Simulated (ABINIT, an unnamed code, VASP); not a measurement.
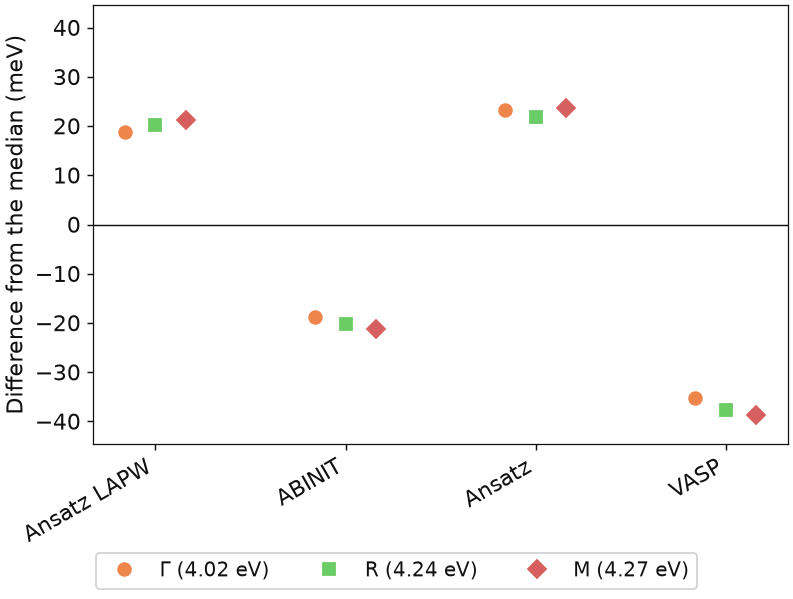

Lowest conduction level at each named k point, counted from the valence-band top at Γ, for rutile-type HfO$_{2}$, space group P4_2/mnm, 6 atoms in the cell; a = 4.814 Å, c = 3.205 Å (tetragonal axes). Four runs by three programs used PBE (no spin polarisation, no spin-orbit coupling) on the same cell and 6×6×8 k mesh. The plot shows each result less the median of the plane-wave and all-electron runs, which the legend gives. The cell is at 9 GPa in the unnamed code.

> How well do the programs agree?

The plane-wave and all-electron programs (unnamed code, unnamed-code LAPW, VASP and ABINIT) agree within 63 meV at these points; their potentials differ as well, also in the shells treated as valence.

```csv
program,kind,valence electrons,Γ (eV),R (eV),M (eV)
unnamed-code LAPW,all-electron,–,4.036,4.260,4.287
ABINIT,plane waves,48,3.998,4.219,4.244
unnamed code,plane waves,76,4.040,4.261,4.289
VASP,plane waves,44,3.982,4.202,4.227
```

Settings. all-electron LAPW, Fermi-Dirac smearing of 0.05 eV (unnamed code). JTH PAW PBE v2.0, 626 eV cutoff, Fermi-Dirac smearing of 0.05 eV (ABINIT). Unnamed-code PAW, 420 eV cutoff, Fermi-Dirac smearing of 0.05 eV (unnamed code). VASP PAW PBE potentials, release 64 (Hf_pv, O), 520 eV cutoff, Fermi-Dirac smearing of 0.05 eV (VASP).

Spin-orbit coupling is left out, which matters for Hf. LDA, GGA and most meta-GGA functionals understate gaps. The usual form of HfO2 is monoclinic.

Wall time of the runs with 6 atoms in the input: PBE single point in the unnamed code (2 runs), 4.7 to 49 s each on 1 to 4 threads. They ran on various Arm Neoverse and Intel Xeon processors. The times give a sense of scale. The hosts were shared, so the times are rough. The unnamed code was a development build.
